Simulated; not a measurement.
Geometry relaxation, with input and output: Ga15SiO24 (charge +1) (part 3 of 3)

The same run, continued: Ga15SiO24 (defect cell, 40 atoms in the cell, total charge +1); DFT PBE, scalar-relativistic, plane waves, PAW, no spin polarisation; cutoff 420 eV, 2×2×2 k-mesh, Gaussian smearing of 0.02 eV. The structure derives from a Materials Project entry. It belongs to a series of runs on one base structure; here: Si_Ga, charge +1, atoms relaxed at the host's cell.

## Output, continued
```
--- Relaxed structure (3 steps of the walk, 3 accepted, 0 SCFs on fresh bases) ---
  F+E_penalty+E_count = -71024.19778963 eV   max|allowed force component| = 2.249e-2 eV/Å
  atoms:
    - { symbol: Si, position: [0.6547064947877381, 0.6620963237527846, 0.6670995648894051] }
    - { symbol: Ga, position: [0.9001014736049368, 0.41576051190326346, 0.4128349554139553] }
    - { symbol: Ga, position: [0.14971655924874763, 0.1681803542704584, 0.1617903942939743] }
    - { symbol: Ga, position: [0.4011678091035555, 0.9172182058030274, 0.9116459197691154] }
    - { symbol: Ga, position: [0.5980219787076735, 0.08277861532004199, 0.08800930011120847] }
    - { symbol: Ga, position: [0.8515107898413303, 0.834897244222434, 0.8359825911664345] }
    - { symbol: Ga, position: [0.09887306265387674, 0.5844938698094526, 0.5858336875742501] }
    - { symbol: Ga, position: [0.34933830561587986, 0.3361308744281759, 0.3363643971446657] }
    - { symbol: Ga, position: [0.4646974134441053, 0.717281497182497, 0.33324179609381827] }
    - { symbol: Ga, position: [0.7141298276349505, 0.46358375621370346, 0.07821623279543821] }
    - { symbol: Ga, position: [0.9618580588816212, 0.21625848891599375, 0.8306129650280963] }
    - { symbol: Ga, position: [0.22031236040464025, 0.9629541899883749, 0.5780039122830549] }
    - { symbol: Ga, position: [0.7819430801048087, 0.03397343506848172, 0.4200997320232591] }
    - { symbol: Ga, position: [0.035261901827594755, 0.7859611760091445, 0.1694699508890472] }
    - { symbol: Ga, position: [0.2900934065629607, 0.5387512453164991, 0.9171108351495819] }
    - { symbol: Ga, position: [0.5383548008648398, 0.2892084891294028, 0.6692052873589454] }
    - { symbol: O, position: [0.5147110424930694, 0.5008769962969926, 0.7523802105666926] }
    - { symbol: O, position: [0.752974432419741, 0.2400154693165366, 0.5065681558022306] }
    - { symbol: O, position: [-0.0016079009778704467, 0.9926008238155768, 0.2569747118955579] }
    - { symbol: O, position: [0.25242443395697356, 0.7436023975091476, 0.006328908937302688] }
    - { symbol: O, position: [0.7490627736975276, 0.2542216430203734, 0.9959232933120419] }
    - { symbol: O, position: [1.0039771375136413, 0.009329682958949537, 0.7411614443445156] }
    - { symbol: O, position: [0.24471542963389975, 0.760749048238075, 0.4913646687779339] }
    - { symbol: O, position: [0.5027763428645161, 0.5106987647694433, 0.24535886526198536] }
    - { symbol: O, position: [0.414597155386353, 0.9338765880649619, 0.15101913393420419] }
    - { symbol: O, position: [0.6672018136803176, 0.6745962307606619, 0.8852540414982852] }
    - { symbol: O, position: [0.8914885300475947, 0.44972071034525607, 0.6606962264500428] }
    - { symbol: O, position: [0.1631979127465888, 0.18703352133761017, 0.4035950946900496] }
    - { symbol: O, position: [0.8193805736416855, 0.8079817456507874, 0.599337263211824] }
    - { symbol: O, position: [0.08317956375465235, 0.5656761661181973, 0.3511125258368031] }
    - { symbol: O, position: [0.3379430511767052, 0.3177570661555032, 0.0946047118721972] }
    - { symbol: O, position: [0.5884872254295114, 0.06357075945324475, 0.8447891269154445] }
    - { symbol: O, position: [0.07757480500543096, 0.6052229757927972, 0.8132566847415088] }
    - { symbol: O, position: [0.322685977054345, 0.3508509980158405, 0.5710395711045235] }
    - { symbol: O, position: [0.5692404988285377, 0.1005548684085823, 0.319061304711428] }
    - { symbol: O, position: [0.8215625396468068, 0.8455466616748712, 0.06837356421184149] }
    - { symbol: O, position: [0.17769378685158693, 0.1504244344257541, 0.9290063401252433] }
    - { symbol: O, position: [0.4441493325099758, 0.8728874132007753, 0.6794934857295531] }
    - { symbol: O, position: [0.6673126891773615, 0.6496425566230144, 0.4562718866928794] }
    - { symbol: O, position: [0.9251835301717833, 0.4030342005133107, 0.18150725739166074] }
```

## Trajectory as extended XYZ (Å, eV, eV/Å), 3 frames, from step=1 to step=3
```
40
Lattice="-4.8291 -1.5416 -5.7152 -6.2271 4.6249 -0.0062 1.3980 6.1665 -5.7089" Properties=species:S:1:pos:R:3:forces:R:3 step=1 energy=-71024.19159
Si   -6.3571    6.1662   -7.5539    0.0149   0.0011   0.0319
Ga   -6.3632    3.0821   -7.4999    0.0431   0.0136   0.0105
Ga   -1.5490    1.5447   -1.7782    0.0369   0.0054   0.0188
Ga   -6.3791    9.2444   -7.4998    0.0500  -0.0087   0.0086
Ga   -3.2752    0.0033   -3.9228   -0.0411   0.0153  -0.0309
Ga   -8.1375    7.7048   -9.6473   -0.0184  -0.0264  -0.0137
Ga   -3.2928    6.1627   -3.9158   -0.0385   0.0161   0.0020
Ga   -3.3049    3.0901   -3.9198   -0.0324  -0.0146  -0.0316
Ga   -6.2490    4.6559   -4.5623    0.1070   0.0246   0.0086
Ga   -6.2300    1.5268   -4.5289    0.1010  -0.0221   0.0091
Ga   -4.8341    4.6384  -10.2390    0.0964   0.0289   0.0201
Ga   -6.2569    7.6791   -4.5637    0.1051  -0.0329   0.0059
Ga   -3.3988    1.5418   -6.8695   -0.0576   0.0091  -0.0014
Ga   -4.8241    4.6258   -1.1750   -0.0920  -0.0055  -0.0159
Ga   -3.4704    7.6961   -6.8993   -0.0928   0.0415   0.0014
Ga   -3.4603    4.6374   -6.8998   -0.1099  -0.0473  -0.0068
O    -4.5624    6.1622   -7.2385    0.1958  -0.0074   0.0371
O    -4.4248    3.0744   -7.1931    0.0513   0.0212   0.0071
O    -5.8176    6.1777   -1.4630    0.0586  -0.0142   0.0126
O    -5.8428    3.0872   -1.4794    0.0540   0.0067   0.0087
O    -3.8045    6.1628   -9.9714   -0.0860  -0.0091  -0.0100
O    -3.8656    3.0654   -9.9699   -0.0907   0.0065  -0.0214
O    -5.2273    6.1717   -4.2111   -0.1023  -0.0027  -0.0251
O    -5.2603    3.1006   -4.2792   -0.0951   0.0011  -0.0151
O    -7.6042    4.6112   -3.2304   -0.0232  -0.0026  -0.0475
O    -6.1839    7.5477   -8.8644   -0.0303   0.0533  -0.0817
O    -6.1807    4.7815   -8.8634   -0.0161  -0.0457  -0.0793
O    -1.3870    3.1026   -3.2295   -0.0208  -0.0014  -0.0598
O    -8.1505    6.1679   -8.1137   -0.0195   0.0172   0.0017
O    -3.4351    4.6540   -2.4892    0.0311  -0.0137   0.0417
O    -3.4806    1.5316   -2.4822    0.0264  -0.0049   0.0748
O    -2.0581    4.5969   -8.1944    0.0208   0.0057   0.0624
O    -2.9999    7.6937   -5.0916    0.0015   0.0041  -0.0219
O    -2.9363    4.6451   -5.1062    0.0005   0.0150  -0.0413
O    -2.9231    1.5541   -5.0778    0.0036   0.0146   0.0084
O    -9.1282    3.0679   -5.0929   -0.0043  -0.0219  -0.0030
O    -0.5022    6.1510   -6.3188   -0.0071  -0.0137   0.0109
O    -6.6381    7.5391   -6.4231   -0.0087   0.0632   0.0528
O    -6.6368    4.7929   -6.4232   -0.0123  -0.0674   0.0652
O    -6.7313    1.5574   -6.3243    0.0017  -0.0022   0.0062
40
Lattice="-4.8291 -1.5416 -5.7152 -6.2271 4.6249 -0.0062 1.3980 6.1665 -5.7089" Properties=species:S:1:pos:R:3:forces:R:3 step=2 energy=-71024.19641
Si   -6.3533    6.1663   -7.5543   -0.0153   0.0063   0.0162
Ga   -6.3595    3.0814   -7.5019    0.0064   0.0034  -0.0040
Ga   -1.5445    1.5446   -1.7795   -0.0068   0.0047   0.0047
Ga   -6.3754    9.2450   -7.5015    0.0055  -0.0038  -0.0038
Ga   -3.2791    0.0039   -3.9216   -0.0040   0.0042  -0.0072
Ga   -8.1417    7.7044   -9.6456    0.0131  -0.0125  -0.0018
Ga   -3.2967    6.1629   -3.9141    0.0002   0.0062  -0.0001
Ga   -3.3093    3.0900   -3.9192    0.0071  -0.0054  -0.0109
Ga   -6.2479    4.6561   -4.5629    0.0509   0.0090   0.0054
Ga   -6.2292    1.5258   -4.5302    0.0434  -0.0085   0.0035
Ga   -4.8334    4.6391  -10.2400    0.0453   0.0087   0.0051
Ga   -6.2556    7.6783   -4.5648    0.0463  -0.0103   0.0057
Ga   -3.3979    1.5420   -6.8683   -0.0231   0.0022   0.0016
Ga   -4.8245    4.6260   -1.1741   -0.0408  -0.0026  -0.0020
Ga   -3.4714    7.6986   -6.8977   -0.0366   0.0089   0.0011
Ga   -3.4621    4.6352   -6.8992   -0.0470  -0.0089  -0.0009
O    -4.5563    6.1625   -7.2394    0.0936  -0.0058   0.0192
O    -4.4225    3.0730   -7.1955    0.0222   0.0148   0.0054
O    -5.8139    6.1780   -1.4640    0.0243  -0.0086   0.0077
O    -5.8406    3.0887   -1.4815    0.0235   0.0003   0.0044
O    -3.8077    6.1625   -9.9693   -0.0374  -0.0009  -0.0083
O    -3.8696    3.0656   -9.9693   -0.0425   0.0024  -0.0127
O    -5.2306    6.1714   -4.2095   -0.0534  -0.0027  -0.0142
O    -5.2646    3.1001   -4.2778   -0.0395   0.0008  -0.0096
O    -7.6065    4.6113   -3.2347   -0.0003  -0.0017  -0.0178
O    -6.1861    7.5485   -8.8685    0.0048   0.0362  -0.0388
O    -6.1824    4.7809   -8.8671    0.0060  -0.0303  -0.0343
O    -1.3895    3.1021   -3.2346    0.0059   0.0013  -0.0238
O    -8.1487    6.1688   -8.1113   -0.0380   0.0060  -0.0027
O    -3.4329    4.6531   -2.4858    0.0043  -0.0018   0.0174
O    -3.4780    1.5320   -2.4766   -0.0015  -0.0025   0.0277
O    -2.0563    4.5969   -8.1900    0.0000  -0.0016   0.0277
O    -3.0029    7.6940   -5.0900   -0.0100   0.0060  -0.0143
O    -2.9401    4.6457   -5.1057   -0.0122   0.0060  -0.0238
O    -2.9251    1.5546   -5.0760   -0.0120   0.0080  -0.0028
O    -9.1324    3.0671   -5.0911   -0.0112  -0.0137  -0.0094
O    -0.4998    6.1508   -6.3202    0.0087  -0.0054   0.0120
O    -6.6345    7.5408   -6.4238    0.0072   0.0276   0.0316
O    -6.6334    4.7911   -6.4236    0.0025  -0.0348   0.0381
O    -6.7278    1.5570   -6.3260    0.0101  -0.0012   0.0085
40
Lattice="-4.8291 -1.5416 -5.7152 -6.2271 4.6249 -0.0062 1.3980 6.1665 -5.7089" Properties=species:S:1:pos:R:3:forces:R:3 step=3 energy=-71024.19779
Si   -6.3520    6.1665   -7.5543   -0.0178   0.0029   0.0225
Ga   -6.3585    3.0810   -7.5037   -0.0106   0.0011  -0.0020
Ga   -1.5441    1.5447   -1.7803   -0.0191   0.0001   0.0066
Ga   -6.3744    9.2453   -7.5030   -0.0134   0.0018  -0.0019
Ga   -3.2803    0.0036   -3.9207    0.0153  -0.0021  -0.0025
Ga   -8.1423    7.7037   -9.6443    0.0182   0.0002  -0.0013
Ga   -3.2982    6.1634   -3.9132    0.0165  -0.0035  -0.0051
Ga   -3.3099    3.0902   -3.9189    0.0175   0.0017  -0.0063
Ga   -6.2448    4.6559   -4.5627    0.0082  -0.0030   0.0006
Ga   -6.2260    1.5254   -4.5308    0.0066   0.0020  -0.0031
Ga   -4.8304    4.6393  -10.2404    0.0073  -0.0038  -0.0044
Ga   -6.2523    7.6782   -4.5649    0.0078   0.0045   0.0014
Ga   -3.4003    1.5422   -6.8675   -0.0074  -0.0013   0.0027
Ga   -4.8276    4.6257   -1.1739   -0.0055   0.0012   0.0037
Ga   -3.4736    7.6998   -6.8970   -0.0033  -0.0035   0.0018
Ga   -3.4652    4.6343   -6.8990   -0.0037   0.0048   0.0016
O    -4.5528    6.1626   -7.2401    0.0164  -0.0011   0.0015
O    -4.4226    3.0730   -7.1968    0.0078  -0.0005   0.0000
O    -5.8140    6.1778   -1.4640    0.0108  -0.0001   0.0000
O    -5.8406    3.0890   -1.4834    0.0084  -0.0006  -0.0005
O    -3.8081    6.1624   -9.9682   -0.0092   0.0012  -0.0002
O    -3.8703    3.0658   -9.9692   -0.0123  -0.0004  -0.0013
O    -5.2321    6.1711   -4.2085   -0.0116  -0.0002  -0.0004
O    -5.2651    3.0998   -4.2774   -0.0090   0.0007  -0.0009
O    -7.6063    4.6112   -3.2375   -0.0135  -0.0010   0.0008
O    -6.1852    7.5503   -8.8712   -0.0107   0.0060  -0.0007
O    -6.1819    4.7798   -8.8697   -0.0095  -0.0048   0.0011
O    -1.3886    3.1022   -3.2380   -0.0146   0.0022   0.0031
O    -8.1504    6.1695   -8.1095    0.0062   0.0015  -0.0120
O    -3.4333    4.6531   -2.4834    0.0100  -0.0010  -0.0028
O    -3.4784    1.5320   -2.4735    0.0146   0.0003  -0.0008
O    -2.0567    4.5962   -8.1865    0.0113   0.0002  -0.0030
O    -3.0065    7.6945   -5.0899   -0.0040   0.0010   0.0053
O    -2.9448    4.6465   -5.1064   -0.0055  -0.0009   0.0059
O    -2.9290    1.5550   -5.0754   -0.0063   0.0019   0.0002
O    -9.1371    3.0656   -5.0910   -0.0052   0.0003   0.0021
O    -0.4961    6.1505   -6.3201    0.0041   0.0013  -0.0008
O    -6.6305    7.5424   -6.4230    0.0021  -0.0077  -0.0064
O    -6.6300    4.7894   -6.4227    0.0001   0.0012  -0.0018
O    -6.7238    1.5570   -6.3263    0.0031  -0.0026  -0.0024
```

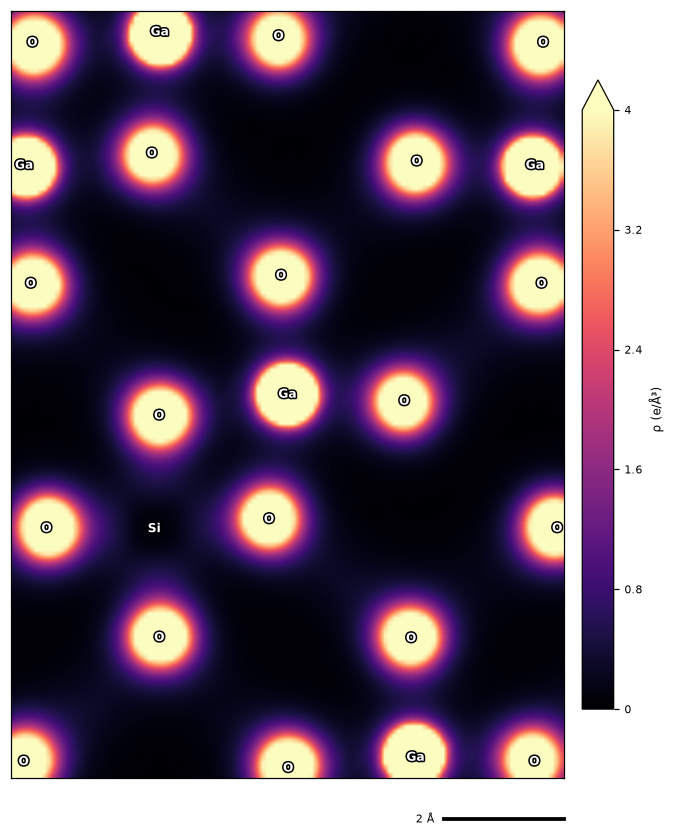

Figure 1. Valence pseudo-density on the (11̄0) plane of the calculation cell. The section cuts through Si, Ga and O sites. Si–O (1.83 Å): ρ is about 0.82 e/Å³ halfway. Si–O (1.88 Å): ρ is about 0.75 e/Å³ halfway. Ga–O (1.98 Å): ρ is about 0.64 e/Å³ halfway. Ga–O (2.04 Å): ρ is about 0.54 e/Å³ halfway. Ga–O (2.05 Å): the density is about 0.53 e/Å³ at the midpoint. Away from the nuclei the density in this plane falls to 0.02 e/Å³ at its lowest. The plotted fields are those of the smooth pseudo-waves, so they aren't physical inside the PAW spheres.

## Summary

```csv
quantity,value
outcome,converged
electrons treated,342
free energy,−71024.1978 eV
Fermi energy,8.855 eV
gap on the k-point mesh,2.84 eV
final volume,438.55 Å³
largest force (length of the vector) at the end,0.029 eV/Å
wall time,23 s (CPU time 2.9 min)
peak memory,2.1 GiB
```

Hardware: 8 threads of Intel Xeon Platinum 8259CL (Skylake/Cascade Lake). The machine was shared with other jobs. The program was a development build.
